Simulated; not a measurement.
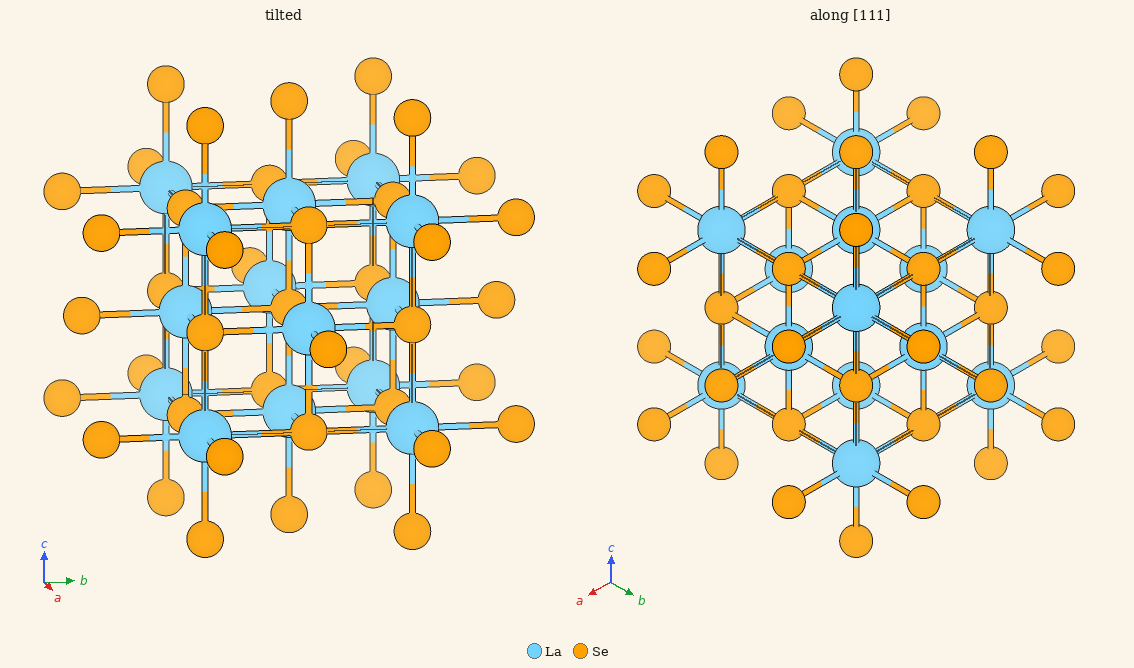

Drawn in the ball-and-stick manner and seen slightly off an axis and along [111]. The parallelepiped is the conventional unit cell. Some neighbours outside the box are added.

- The stoichiometry is LaSe.
- Space group: Fm-3m (No. 225). Lattice: face-centred cubic.
- Type of structure: rock salt (NaCl type).
- Content of the cell: 4 La, 4 Se (Z = 4).
- The coordination shell of La holds six Se in an octahedral arrangement. The neighbours of Se are six La in an octahedral arrangement.
- The bonds build a three-dimensional framework.

The model was built from a structure as deposited in the Crystallography Open Database. The cell was then strained or its atoms displaced on purpose. A calculation with the program used it as input.

Run time: the run behind this (2 atoms in its input) took 2.7 s of wall time on one thread of Intel Xeon 6975P-C (Granite Rapids), with a peak memory of 0.46 GiB. The host was shared with other jobs. The program was a development build.
